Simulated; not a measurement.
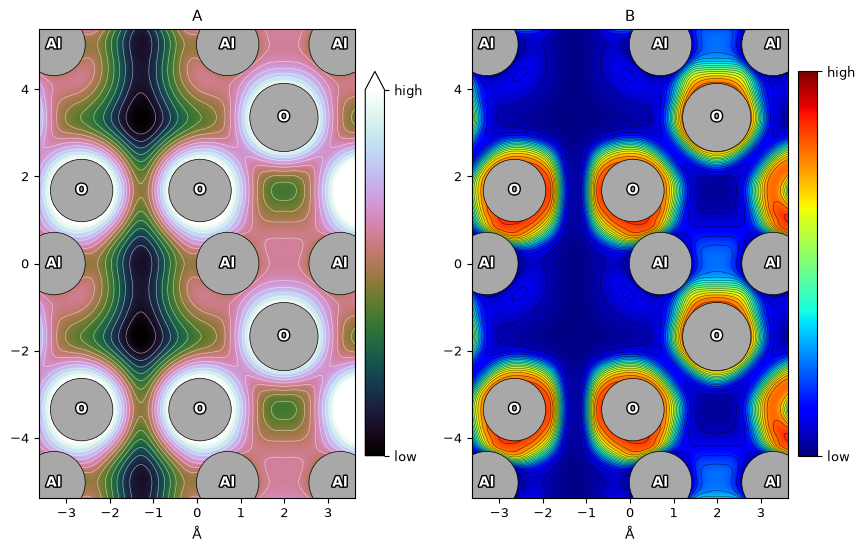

Al2O3: 2 fields on the (110) plane of the conventional cell, with unlabelled colour scales. Grey discs cover the atomic cores.

Space group P-6m2; a structure from a database of computed crystals, not necessarily the ambient phase; changed on purpose from its base cell (shift of Al1 along [0 0 1], its symmetry partners moved alike: +0.000 A in the relaxed cell; c/a of the conventional cell at fixed volume 2.2626); not relaxed (largest force 1.3 eV/Å); computed pressure about −5 GPa in this cell.

Computed with DFT LDA+D3(BJ), scalar-relativistic, plane waves, PAW.

### The panels show electron localisation function and valence pseudo-density in some order. Assign them.

Panel A: valence pseudo-density. Panel B: electron localisation function. From the grid: Al–O (1.79 Å): ρ at the midpoint is about 0.75 e/Å³; the ELF peaks at about 0.85 in the valence shell of O, 0.7 Å from its nucleus, and is about 0.85 at the midpoint.

The LDA+D3(BJ) single point behind this (5 atoms in its input) took 5.5 s of wall time on one thread of Intel Xeon Platinum 8259CL (Skylake/Cascade Lake), with a peak memory of 0.38 GiB. The host was shared, so the time is rough. The program was a development build.
